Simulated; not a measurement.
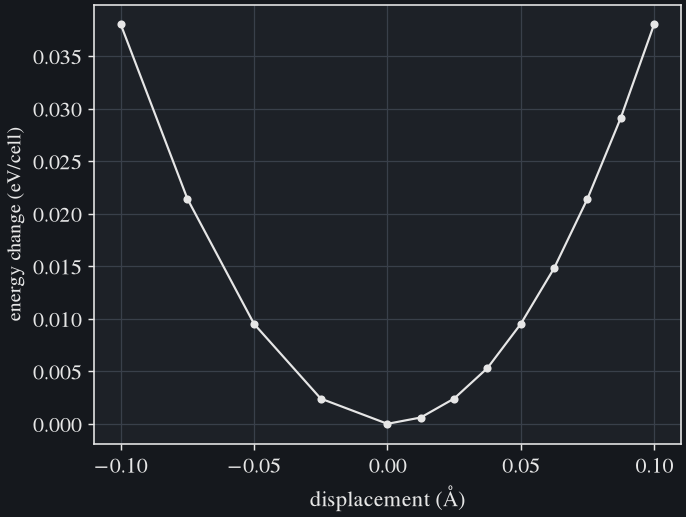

The picture above shows the energy change against displacement for AlRu, space group Pm-3m (No. 221).

Starting cell:
```
CELL_PARAMETERS angstrom
2.99160 0.00000 0.00000
0.00000 2.99160 0.00000
0.00000 0.00000 2.99160
ATOMIC_POSITIONS crystal
Al 0.00000 0.00000 0.00000
Ru 0.50000 0.50000 0.50000
```

How it was computed, with an electronic-structure code: all atoms of one element of a crystal moved along a line, all else fixed, by plane-wave density functional theory with PAW datasets, free energies less that of the undisturbed cell, pressure positive in compression; scalar-relativistic. Level: PBEsol, no spin polarisation.

- wave cutoff: 420 eV
- k mesh: 16×16×16
- occupations: Gaussian
- smearing width: 0.15 eV
- k shift: (0, 0, 0) (mesh steps)
- start: as given
- moved element: Al
- direction: (0, 1, 0) (Cartesian unit vector)

The points at displacement −0.075, −0.025, 0.05 and 0.1 follow from computed ones by symmetry.

From this curve and the settings, what does the calculation give for the force along the direction (sum over moved atoms) and pressure at the same points?

The force along the direction (sum over moved atoms) falls from 0.76 eV/Å at displacement −0.1000 Å to −0.76 eV/Å at 0.1000 Å, and changes sign near 0.000 Å. The pressure goes from −2.471 GPa at displacement −0.1000 Å to −2.471 GPa at 0.1000 Å, not monotonically, with a low of −3.232 GPa at 0.0000 Å.

```csv
displacement (Å),force along the direction (sum over moved atoms) (eV/Å),pressure (GPa)
-0.1000,0.76,-2.471
-0.0750,0.57,-2.803
-0.0500,0.38,-3.041
-0.0250,0.19,-3.184
0.0000,0.00,-3.232
0.0125,-0.10,-3.220
0.0250,-0.19,-3.184
0.0375,-0.28,-3.125
0.0500,-0.38,-3.041
0.0625,-0.47,-2.934
0.0750,-0.57,-2.803
0.0875,-0.66,-2.649
0.1000,-0.76,-2.471
```

Keep in mind: reference crystal is not relaxed.

Timing: 9 of the runs behind this (PBEsol single point; inputs of 2 atoms) took 3.1 to 37 s of wall time each (median 27 s), on one thread of Intel Xeon at 2.5 GHz (Skylake/Cascade Lake) or Intel Xeon at 2.7 GHz. Launch command: `dft run input.yaml --threads 1 --pin off --max-ram 2560MiB --backend cpu --events-out ev --progress --plain --runs-dir out`. The hosts were shared with other jobs. The program was a development build.
